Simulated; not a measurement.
## Single-point calculation, with input and output: HfTe2

HfTe2 (slab, 6 atoms in the cell), computed with DFT PBE+D3(BJ), scalar-relativistic, plane waves, PAW, PAW set soft_1, no spin polarisation.

The structure derives from a Materials Project entry. Figures and captions count atoms from 1; the log counts them from 0 in places.

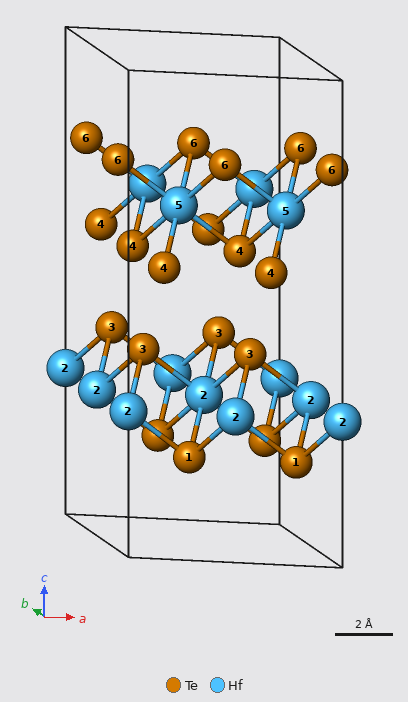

Figure 1. The structure as given in the input (ball-and-stick view of the 2 × 2 repeat of the cell, with the vacuum cut short, seen slightly off an axis; atoms are numbered from 1 in the order of the input). An atom can appear more than once, as a periodic image. Near neighbours in the periodic cell (some may lie outside the picture): Te has 3 Hf at 2.88 Å; Hf has 6 Te at 2.88 Å.

## The input
```yaml
crystal:
  lattice:
    - [3.9029809388, 0.0, 0.0]
    - [-1.9514904694, 3.3800806435, 0.0]
    - [0.0, 0.0, 24.6851091357]
  atoms:
    - { symbol: Te, position: [0.6666666667, 0.3333333333, 0.1822961355] }
    - { symbol: Hf, position: [0.0, 0.0, 0.2550637815] }
    - { symbol: Te, position: [0.3333333333, 0.6666666667, 0.3278314276] }
    - { symbol: Te, position: [0.3333333333, 1.0, 0.4688071057] }
    - { symbol: Hf, position: [-0.3333333333, 0.6666666667, 0.5415747517] }
    - { symbol: Te, position: [0.0, 1.3333333333, 0.6143423978] }
basis:
  ecutwfc: 420
kpoints:
  mp_grid: { grid: [9, 9, 1] }
hamiltonian:
  xc: pbe
  pseudopotentials: { kind: paw, paw: { folder: soft_1 } }
  dispersion: d3bj
scf:
  occupations: { method: gaussian, width: 0.1 }
output:
  forces: true
  eigenvalues: true
efield:
  axis: 3
  dipole_correction: true
  ramp_width: 0.04
```

Launch command:
```bash
dft run input.yaml --threads 1 --pin off --max-ram 3072MiB --backend cpu --events-out ev --progress --plain --runs-dir out
```

## Log
```
Engine: dft, aarch64-unknown-linux-gnu
Pseudopotentials: kind: paw
Pseudopotential: Te, paw, valence charge 16, recommended cutoff 420 eV (normal), [file]
Pseudopotential: Hf, paw, valence charge 26, recommended cutoff 420 eV (normal), [file]
Functional definition: PBE
  parameter kappa = 0.804
  parameter beta = 0.06672455060314922
  exchange = pbe_x(kappa = kappa, mu = beta*pi^2/3)
  correlation = pbe_c(beta = beta)
Crystal: 6 atoms, lattice volume = 325.656 Å³
Basis set: ecut = 420 eV, 6455 PW (Γ), exchange–correlation on 54×54×360 points (8 copies of the dense FFT grid, shifted against one another)
Bands: 70, of which v1, the nominal top of the filled ones, is band 58 counted from 1 (57 counted from 0)
Symmetry: 1 space group operations
k-points: 41 of 81 (time reversal used)
Non-local potential: Te, projectors of the file, l = 0: 2, l = 1: 2, l = 2: 2, l = 3: 1
Non-local potential: Hf, projectors of the file, l = 0: 3, l = 1: 2, l = 2: 2, l = 3: 3
PAW form: soft (Blöchl's): semilocal exchange-correlation on the pseudo side does not see the compensation charge
PAW one-centre angular grid: Te, 590 points (default); XC on 64 Gauss nodes
PAW one-centre angular grid: Hf, 590 points (default); XC on 64 Gauss nodes
Initial density: superposition of atomic densities (neutral atoms: chi_scale 0, normalization atom)
Initial wavefunctions: pseudopotential atomic-orbital guess
Functional: x = pbe(κ = 0.804, μ = 0.2195149727645171), c = pbe(β = 0.06672455060314922)
iter 1 solved again at ethr=1.79e-3 eV; its pass at ethr=3.10e-3 eV (dr2=2.08e0 eV) is discarded
SCF iter   1: F=—  HF=-59372.114384 eV  |F-HF|=—  |Δ(HF+E_count)|=         —  Δρ=2.12e-2  dr2=2.08e0  ethr=1.79e-3  p=-0.000 e·Å  D=-2.15e-7 V/Å  ΔV_dip=0.00 eV  dr2_dipole=2.76e-10  V_vac-E_F(+/−)=5.58/5.58 eV  ⟨swp⟩=1.2  Hψ=14790  notcnv=0
efield: sawtooth ramp at fractional position 0.8783 (placed from the atoms, in the widest stretch of the axis that holds none; the zero of the levels goes with the place), width 0.0400; the density the first Hamiltonian is built on has a dipole p = -0.000 e·Å; the dipole correction subtracts the counter field D = -2.15e-7 V/Å, which shifts the + side's vacuum level by +0.00 eV against the − side's; the planar-averaged density in the ramp window peaks in size at 3.5e-6 e/Å³
preconditioner: auto → LDOS  [metal: Δε(μ)=0.059 eV  Ē_g=11.162 eV  σ=0.100 eV  W_gap=0.30  n_scr=84 (ndim 8)  ℏωp=15.9 eV  f_vac=0.435  D(μ)=1.11/eV (n_scr^D=6)  β→1.0]
SCF iter   2: F=—  HF=-59372.136989 eV  |F-HF|=—  |Δ(HF+E_count)|=   2.26e-2  Δρ=1.56e-2  dr2=1.32e0  ethr=1.79e-3  p=0.000 e·Å  D=1.57e-4 V/Å  ΔV_dip=-0.00 eV  dr2_dipole=6.26e-5  V_vac-E_F(+/−)=4.15/4.15 eV  ⟨swp⟩=4.0  Hψ=8182  notcnv=0  defer=131
SCF iter   3: F=—  HF=-59371.676717 eV  |F-HF|=—  |Δ(HF+E_count)|=   4.60e-1  Δρ=4.45e-3  dr2=8.45e-2  ethr=1.14e-3  p=-0.000 e·Å  D=-2.48e-5 V/Å  ΔV_dip=0.00 eV  dr2_dipole=3.56e-7  V_vac-E_F(+/−)=4.86/4.86 eV  ⟨swp⟩=3.1  Hψ=5826  notcnv=0  defer=186
SCF iter   4: F=—  HF=-59371.639542 eV  |F-HF|=—  |Δ(HF+E_count)|=   3.72e-2  Δρ=1.57e-3  dr2=1.16e-2  ethr=7.28e-5  p=-0.000 e·Å  D=-1.28e-5 V/Å  ΔV_dip=0.00 eV  dr2_dipole=9.89e-8  V_vac-E_F(+/−)=4.82/4.82 eV  ⟨swp⟩=2.0  Hψ=5428  notcnv=0  defer=216
SCF iter   5: F=—  HF=-59371.636548 eV  |F-HF|=—  |Δ(HF+E_count)|=   2.99e-3  Δρ=4.19e-4  dr2=6.21e-4  ethr=1.00e-5  p=0.000 e·Å  D=1.83e-6 V/Å  ΔV_dip=-0.00 eV  dr2_dipole=1.84e-8  V_vac-E_F(+/−)=4.76/4.76 eV  ⟨swp⟩=2.0  Hψ=4632  notcnv=0  defer=216
SCF iter   6: F=—  HF=-59371.636758 eV  |F-HF|=—  |Δ(HF+E_count)|=   2.09e-4  Δρ=1.26e-4  dr2=3.17e-5  ethr=5.36e-7  p=-0.000 e·Å  D=-5.42e-6 V/Å  ΔV_dip=0.00 eV  dr2_dipole=1.13e-9  V_vac-E_F(+/−)=4.76/4.76 eV  ⟨swp⟩=2.3  Hψ=3521  notcnv=0  defer=216
SCF iter   7: F=—  HF=-59371.636825 eV  |F-HF|=—  |Δ(HF+E_count)|=   6.77e-5  Δρ=4.11e-5  dr2=2.49e-6  ethr=2.73e-8  p=0.000 e·Å  D=2.02e-6 V/Å  ΔV_dip=-0.00 eV  dr2_dipole=1.66e-10  V_vac-E_F(+/−)=4.76/4.76 eV  ⟨swp⟩=2.4  Hψ=4756  notcnv=0  defer=218
SCF iter   8: F=—  HF=-59371.636832 eV  |F-HF|=—  |Δ(HF+E_count)|=   6.13e-6  Δρ=6.49e-6  dr2=1.39e-7  ethr=2.15e-9  p=-0.000 e·Å  D=-3.78e-6 V/Å  ΔV_dip=0.00 eV  dr2_dipole=2.13e-11  V_vac-E_F(+/−)=4.76/4.76 eV  ⟨swp⟩=2.0  Hψ=3971  notcnv=0  defer=218
SCF iter   9: F=-59371.636832 eV  HF=-59371.636832 eV  |F-HF|=1.17e-8  |Δ(HF+E_count)|=   1.09e-7  Δρ=1.64e-6  dr2=9.90e-9  ethr=8.62e-11  p=0.000 e·Å  D=1.47e-6 V/Å  ΔV_dip=-0.00 eV  dr2_dipole=1.64e-10  V_vac-E_F(+/−)=4.76/4.76 eV  ⟨swp⟩=13.9  Hψ=16125  notcnv=0
SCF 1 converged in 9 iterations: F = -59371.636832 eV  dr2 = 9.90e-9
  greatest PAW one-centre occupation: 0.998 electrons in one spin orbital (limit 2), on the Hf atom at site 4 (counted from 0), in its partial waves of l = 0
```

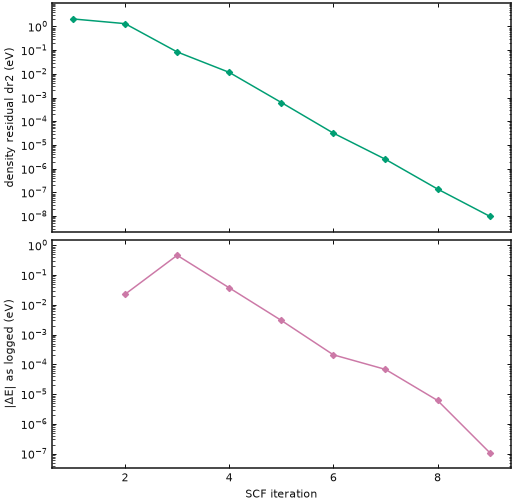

Figure 2. Convergence of the self-consistent field: density residual dr2 and size of the energy change against the SCF iteration. The residual falls at every step.

```
SCF converged after 9 iterations
Free energy (F): -59371.636832 eV
Harris-Foulkes:  -59371.636832 eV  (|F-HF|=1.17e-8)
Internal energy: -59371.623941 eV  (E = F + TS)
E sigma→0 (E₀):  -59371.630386 eV
Entropy (-TS):   -0.012890 eV (-2.148 meV/atom)
Fermi energy:    3.875792 eV
Dipole field:    D = 0.000015 V/Å  (p = 0.000027 e·Å, saw-weighted, corrected)
Work function:   Φ+ = 4.7619 eV   Φ− = 4.7623 eV
Levels:          The Fermi level and band energies are counted from a zero that moves with the ramp; work functions are not
--- Per-component energies (eV) ---
  E_band       = -2136.754754
  E_kinetic    = 1500.497995
  E_local      = -106666.631388  (includes V_loc(G=0)·N_el)
  E_nonlocal   = 386.194431
  E_hartree    = 52632.751471
  E_xc         = -1019.962874
  E_vxc        = -913.654970  (∫ρ·V_xc dr)
  E_paw        = -34083.835159  (= ΣΔE_a)
  E_vpaw       = -1708.652819  (= ΣTr[D̂ρ^β])
  E_aug_tail   = 0.000521  (compensation charges beyond the density's cutoff)
  E_efield     = 0.000000  (sawtooth field / dipole correction)
  E_vefield    = 0.000000  (∫n·V_field dr)
  E_ewald      = 27881.521762
  E_disp       = -2.160700  (pairwise vdW)
  E_smearing   = -0.012890  (= −TS)
  E_closure    = -0.000000  (closes the sum)
  Σ components = -59371.636832   (vs F -59371.636832, Δ=0.00e0)
--- Forces (eV/Å), atoms counted from 1 ---
  atom   1  Te     0.00828345    -0.00516193     0.01594317
  atom   2  Hf    -0.00524885    -0.01500830     0.06970263
  atom   3  Te     0.02334231    -0.05649125    -0.06768683
  atom   4  Te    -0.02334180     0.05649049     0.06766806
  atom   5  Hf     0.00524896     0.01500801    -0.06970555
  atom   6  Te    -0.00828391     0.00516249    -0.01591121
  max |Σ_I F_I| component: 1.03e-5 eV/Å
--- Band table (eV; the first three rows and the last of 41) ---
  k-point 0: bands = ["-58.9320", "-58.9320", "-32.4991", "-32.4991", "-32.4942", "-32.4939", "-32.4819", "-32.4818", "-32.4776", "-32.4768", "-32.4736", "-32.4716", "-32.4358", "-32.4358", "-32.4354", "-32.4354", "-32.4139", "-32.4139", "-32.4132", "-32.4132", "-32.4020", "-32.4020", "-27.5194", "-27.5194", "-27.5136", "-27.5136", "-27.5091", "-27.5090", "-8.9004", "-8.8999", "-8.8753", "-8.8749", "-8.8748", "-8.8747", "-8.8605", "-8.8604", "-8.8603", "-8.8602", "-8.8561", "-8.8559", "-8.8550", "-8.8548", "-8.2191", "-8.0823", "-7.2431", "-7.0531", "-1.0529", "-0.4351", "1.8723", "1.9792", "1.9882", "1.9999", "2.0019", "2.9701", "4.3473", "4.3559", "4.4301", "4.4372", "4.7443", "4.9154", "4.9181", "4.9206", "4.9220", "5.1493", "7.8284", "8.0183", "8.0331", "8.0991", "8.1491", "8.1657"]
  k-point 1: bands = ["-58.9318", "-58.9317", "-32.4992", "-32.4991", "-32.4937", "-32.4935", "-32.4818", "-32.4817", "-32.4776", "-32.4769", "-32.4734", "-32.4713", "-32.4355", "-32.4355", "-32.4351", "-32.4351", "-32.4141", "-32.4141", "-32.4132", "-32.4132", "-32.4016", "-32.4016", "-27.5194", "-27.5194", "-27.5163", "-27.5162", "-27.5156", "-27.5156", "-8.8986", "-8.8981", "-8.8762", "-8.8760", "-8.8737", "-8.8732", "-8.8619", "-8.8616", "-8.8602", "-8.8600", "-8.8574", "-8.8571", "-8.8559", "-8.8557", "-8.0846", "-7.9473", "-7.1876", "-7.0068", "-0.8955", "-0.2893", "1.2608", "1.5502", "2.0153", "2.0314", "2.4314", "3.0816", "3.1873", "3.2279", "3.8009", "3.8382", "4.7142", "4.8466", "5.3652", "5.4733", "5.4992", "5.7364", "7.3492", "7.5290", "7.9461", "8.0190", "8.2035", "8.4271"]
  k-point 2: bands = ["-58.9312", "-58.9312", "-32.4995", "-32.4994", "-32.4926", "-32.4924", "-32.4814", "-32.4813", "-32.4776", "-32.4773", "-32.4727", "-32.4704", "-32.4356", "-32.4356", "-32.4336", "-32.4336", "-32.4147", "-32.4147", "-32.4132", "-32.4131", "-32.4007", "-32.4007", "-27.5443", "-27.5442", "-27.5211", "-27.5210", "-27.5090", "-27.5090", "-8.8945", "-8.8942", "-8.8794", "-8.8792", "-8.8715", "-8.8710", "-8.8637", "-8.8633", "-8.8602", "-8.8600", "-8.8598", "-8.8596", "-8.8551", "-8.8550", "-7.7174", "-7.5787", "-7.0355", "-6.8825", "-0.4783", "0.0337", "0.6385", "0.9027", "1.5425", "1.5848", "2.0333", "2.0604", "2.6155", "3.0245", "3.2351", "3.2740", "4.3555", "4.4526", "5.7413", "5.9860", "6.0242", "6.1608", "7.1209", "7.4845", "7.8882", "7.9837", "8.7754", "9.0033"]
  k-point 40: bands = ["-58.9303", "-58.9302", "-32.4983", "-32.4978", "-32.4934", "-32.4927", "-32.4825", "-32.4819", "-32.4771", "-32.4759", "-32.4706", "-32.4685", "-32.4355", "-32.4355", "-32.4313", "-32.4313", "-32.4151", "-32.4151", "-32.4135", "-32.4135", "-32.3991", "-32.3991", "-27.5851", "-27.5850", "-27.5317", "-27.5317", "-27.4965", "-27.4964", "-8.8889", "-8.8887", "-8.8848", "-8.8846", "-8.8730", "-8.8724", "-8.8636", "-8.8634", "-8.8594", "-8.8592", "-8.8579", "-8.8577", "-8.8538", "-8.8536", "-7.0045", "-6.8348", "-6.6944", "-6.5874", "-0.7009", "-0.6089", "0.1103", "0.2992", "0.7985", "1.3233", "1.5432", "1.6811", "2.0265", "2.1584", "2.2431", "2.4943", "4.4855", "4.6196", "6.0112", "6.2320", "6.6383", "6.6532", "7.2795", "7.4220", "7.9519", "8.4333", "8.4706", "9.0743"]
```

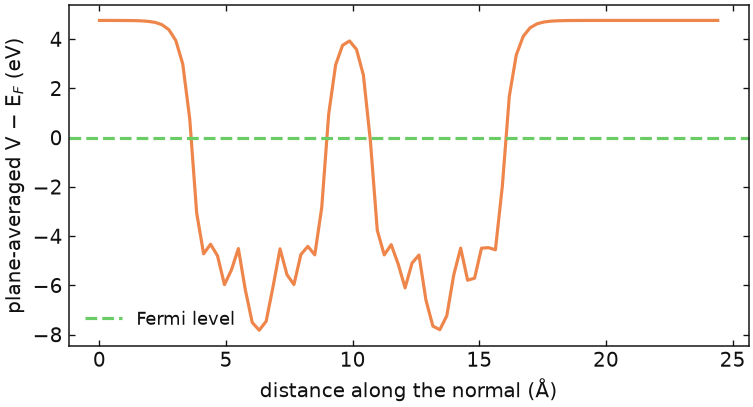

Figure 3. Plane average of the electrostatic potential energy of an electron across the cell, from the Fermi level. The vacuum level lies 4.76 eV above the Fermi level.

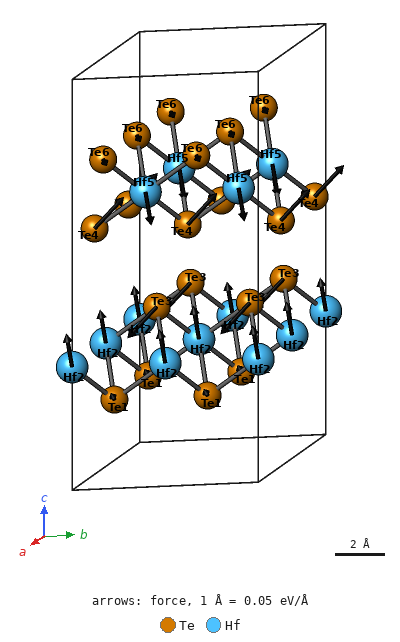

Figure 4. Forces on the atoms as black arrows (ball-and-stick view of the 2 × 2 repeat of the cell, with the vacuum cut short, seen slightly off an axis; atoms are numbered from 1 in the order of the input). The largest act on Te3, Te4 (0.09 eV/Å); Hf2, Hf5 (0.07 eV/Å). The geometry is not a stationary point of this energy.

## Results in brief

| quantity | value |
| --- | --- |
| outcome | converged |
| electrons treated | 116 |
| free energy | −59371.6368 eV |
| work function, top face | 4.76 eV |
| work function, bottom face | 4.76 eV |
| Fermi energy | 3.876 eV |
| gap on the k-point mesh | none (metallic) |
| work function (upper face) | 4.76 eV |
| largest force (length of the vector) | 0.091 eV/Å |
| hardware | 1 thread of Arm Neoverse V2, 24 GiB of memory available, shared host |
| wall time | 97 s |
| peak memory | 0.88 GiB |

## Remarks

Spin–orbit coupling is left out, which matters for Hf.
